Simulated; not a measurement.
Input file:

```
crystal:
  lattice:
    - [5.6987999821, 1.899599994, -4.8488731948]
    - [-1.899599994, 5.6987999821, 4.8488731948]
    - [1.899599994, -5.6987999821, 4.8488731948]
  atoms:
    - { symbol: Ti, position: [0.2020505569, 0.4022452139, 0.8021243586] }
    - { symbol: Ti, position: [0.5900216125, 0.2004018316, 0.3915731305] }
    - { symbol: Ti, position: [0.4115231998, 0.8032532428, 0.6112700305] }
    - { symbol: Ti, position: [0.7965430294, 0.5999602618, 0.1990118307] }
    - { symbol: Ti, position: [0.0925087149, 0.4317579796, 0.1317444489] }
    - { symbol: Ti, position: [0.2881654018, 0.8605969234, 0.951212033] }
    - { symbol: Ti, position: [0.7110769534, 0.6635797066, 0.5714404441] }
    - { symbol: Ti, position: [0.500390656, 0.2495543268, 0.748849306] }
    - { symbol: Ti, position: [0.9089507863, 0.042486585, 0.3397818615] }
    - { symbol: O, position: [0.1009834023, 0.6710552212, 0.3626687629] }
    - { symbol: O, position: [0.3147229449, 0.0605176724, 0.1555692268], spin: 0.167 }
    - { symbol: O, position: [0.6873116856, 0.8422262443, 0.7465027469], spin: 0.167 }
    - { symbol: O, position: [0.5008320064, 0.4581377219, 0.9554601633] }
    - { symbol: O, position: [0.8997737563, 0.2617912233, 0.5673447937] }
    - { symbol: O, position: [0.4138835356, 0.0137672792, 0.8155108524] }
    - { symbol: O, position: [0.5882802826, 0.4028324879, 0.6000708551] }
    - { symbol: O, position: [-0.0029623549, 0.2483400599, 0.2464707743], spin: 0.167 }
    - { symbol: O, position: [0.7760353721, 0.7999210274, 0.403185999] }
    - { symbol: O, position: [0.2204757254, 0.6263846042, 0.0203992169] }
    - { symbol: O, position: [0.0873030533, 0.2519057549, 0.9298015616], spin: 0.167 }
    - { symbol: O, position: [0.2894932082, 0.6328596029, 0.7269875811] }
    - { symbol: O, position: [0.7098416899, 0.4380597808, 0.3422916259] }
    - { symbol: O, position: [0.501009479, 0.0419898565, 0.5414868706] }
    - { symbol: O, position: [0.9222397758, 0.8450971104, 0.1684843167], spin: 0.167 }
    - { symbol: O, position: [1.0020961993, 0.7605841597, 0.7541820178], spin: 0.167 }
    - { symbol: O, position: [0.1988570589, 0.1869564426, 0.5965250871] }
    - { symbol: O, position: [0.6155570858, 0.9920071244, 0.1902450041] }
    - { symbol: O, position: [0.3845283451, 0.5769760618, 0.3774543418] }
    - { symbol: O, position: [0.80178616, 0.3981255738, 0.9887318447] }
  host:
    lattice:
      - [-1.899599994, 1.899599994, 4.8488731948]
      - [1.899599994, -1.899599994, 4.8488731948]
      - [1.899599994, 1.899599994, -4.8488731948]
    atoms:
      - { symbol: Ti, position: [0.0, 0.0, 0.0] }
      - { symbol: Ti, position: [0.75, 0.25, 0.5] }
      - { symbol: O, position: [0.9564814581, 0.4564814581, 0.5] }
      - { symbol: O, position: [0.2064814581, 0.2064814581, 0.0] }
      - { symbol: O, position: [0.5435185419, 0.0435185419, 0.5] }
      - { symbol: O, position: [0.7935185419, 0.7935185419, 0.0] }
total_charge: -1
basis:
  ecutwfc: 420
  xc_grid: 2
kpoints:
  mp_grid: { grid: [2, 2, 2], shift: [0.5, 0.5, 0.5] }
hamiltonian:
  xc: pbe
scf:
  occupations: { method: gaussian, width: 0.02 }
  lower_state_search: "off"
output:
  forces: true
  stress: false
  eigenvalues: true
  populations: true
  charged_corrections:
    defect_position: [0.0, 0.0, 0.0]
    epsilon: [[79.0574, 0.0, 0.0], [0.0, 79.0574, 0.0], [0.0, 0.0, 32.9094]]
  write_density: true
  write_potential: true
  elf: true
  volumetric_format: npy
magnetization:
  spin_polarized: true
relax:
  adjacent_minimum: "off"
  f_tol: 0.03
  max_steps: 40
```

Run with:

```sh
dft run input.yaml --threads 8 --pin off --max-ram 16384MiB --backend cpu --events-out ev --progress --plain --runs-dir out
```

The fields are those of the relaxed geometry.

Spin-polarised.

The calculation used an electronic-structure code, DFT PBE, scalar-relativistic, plane waves, PAW.

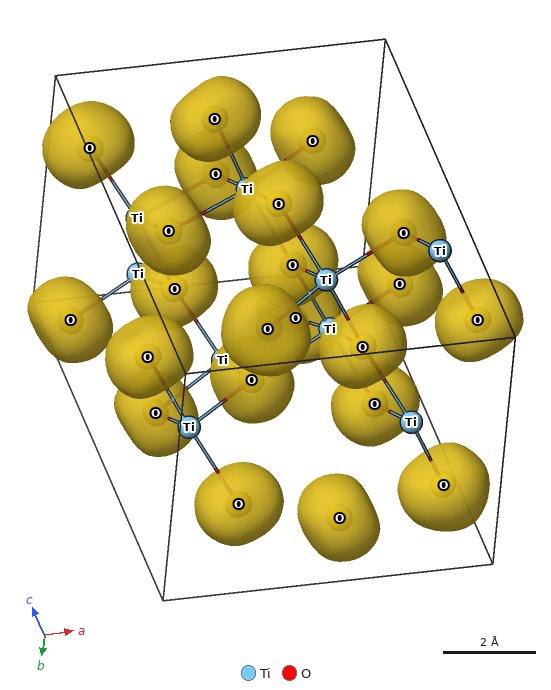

Ti₉O₂₀ (cell charge −1, with a compensating background) (cell with a defect). Isosurface of the electron localisation function at 0.6 (yellow), seen at an oblique angle. Only the valence region is drawn (cores and ρ < 0.01 e/Å³ removed). Sticks mark near contacts.

### Describe the localisation domains.

At this value the surface marks out 20 regions wrapped around O (the valence shell of each), counted in one cell of 29 atoms. Any copies at cell faces, edges or corners count once.

Values along some short contacts:
Ti–O (1.83 Å): the ELF peaks at about 0.80 in the valence shell of O, 0.6 Å from its nucleus, and is about 0.25 at the midpoint: no localised pair shows between them. Ti–O (1.90 Å): the ELF peaks at about 0.85 in the valence shell of O, 0.6 Å from its nucleus, and is about 0.25 at the midpoint (no shared electron pair shows on this line).

### Does the calculation give a band gap?

It is metallic or semimetallic at this level of theory: no gap opens.

Run time: the PBE relaxation behind this (29 atoms in its input) took 45 s of wall time on 8 threads of Intel Xeon 6975P-C (Granite Rapids), with a peak memory of 2.1 GiB. The machine was shared with other jobs. The program was a development build.
